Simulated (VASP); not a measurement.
This input was run:

INCAR:
```
PREC = Accurate ; ENCUT = 350
EDIFF = 1E-7 ; ISMEAR = 0
SIGMA = 0.02 ; LREAL = F
LASPH = T ; NELM = 100
ALGO = Fast ; ISIF = 2
LWAVE = F ; LCHARG = F
GGA = CA
```

KPOINTS:
```
Automatic mesh
0
Gamma
  4 4 4
```

POSCAR:
```
CdTe                                    
1.0
    0.0000000000      3.2092694300      3.2092694300
    3.2092694300      0.0000000000      3.2092694300
    3.2092694300      3.2092694300      0.0000000000
  Cd              Te            
     1     1
Direct
     1.0000000000000000    1.0000000000000000    1.0000000000000000
     0.2500000000000000    0.2500000000000000    0.2500000000000000
```

KPOINTS_OPT:
```
path GXWKGLUWLK,UX
20
line-mode
reciprocal
 0.0000000000  0.0000000000  0.0000000000  G
 0.5000000000  0.0000000000  0.5000000000  X

 0.5000000000  0.0000000000  0.5000000000  X
 0.5000000000  0.2500000000  0.7500000000  W

 0.5000000000  0.2500000000  0.7500000000  W
 0.3750000000  0.3750000000  0.7500000000  K

 0.3750000000  0.3750000000  0.7500000000  K
 0.0000000000  0.0000000000  0.0000000000  G

 0.0000000000  0.0000000000  0.0000000000  G
 0.5000000000  0.5000000000  0.5000000000  L

 0.5000000000  0.5000000000  0.5000000000  L
 0.6250000000  0.2500000000  0.6250000000  U

 0.6250000000  0.2500000000  0.6250000000  U
 0.5000000000  0.2500000000  0.7500000000  W

 0.5000000000  0.2500000000  0.7500000000  W
 0.5000000000  0.5000000000  0.5000000000  L

 0.5000000000  0.5000000000  0.5000000000  L
 0.3750000000  0.3750000000  0.7500000000  K

 0.6250000000  0.2500000000  0.6250000000  U
 0.5000000000  0.0000000000  0.5000000000  X
```

System: zincblende CdTe, space group F-43m, 2 atoms in the primitive cell.

Computed with VASP: LDA, VASP PAW LDA potentials, release 64 (Cd, Te), no spin polarisation, no spin-orbit coupling, 4×4×4 k mesh, 350 eV cutoff.

What does the calculation give for the electronic structure? The path is Γ–X–W–K–Γ–L–U–W–L–K|U–X.

The material is gapped. The gap along this path is 0.62 eV and direct: both edges lie at Γ. Three bands meet at the valence-band top at Γ: it is triply degenerate (spin aside). The top valence band spans 2.4 eV and the lowest conduction band 3.6 eV. The direct gaps are 4.38 eV at U, 0.62 eV at Γ and 4.35 eV at X.

The k mesh is coarse (spacing up to 0.42 Å⁻¹), so the values aren't converged. Spin-orbit coupling is left out, which matters for Te. LDA, GGA and most meta-GGA functionals understate gaps. The cell was derived from a database entry in an earlier step, so it needn't be the measured one.

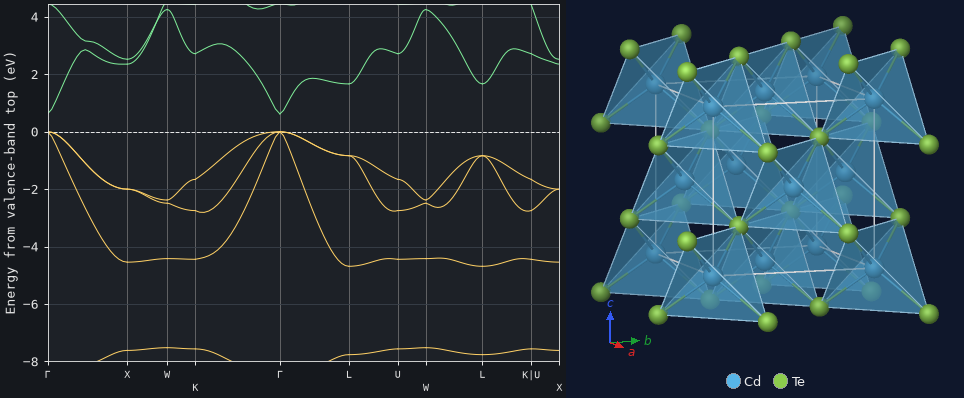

Band structure, beside the structure. Energies are counted from the top of the valence band.

Time and hardware: the LDA band structure behind this (2 atoms in its input) took 19 s on one MPI rank of Intel Xeon 6975P-C (Granite Rapids). Launch command: `mpirun -np 1 vasp_std > vasp.out`. The host was shared, so the time is rough.
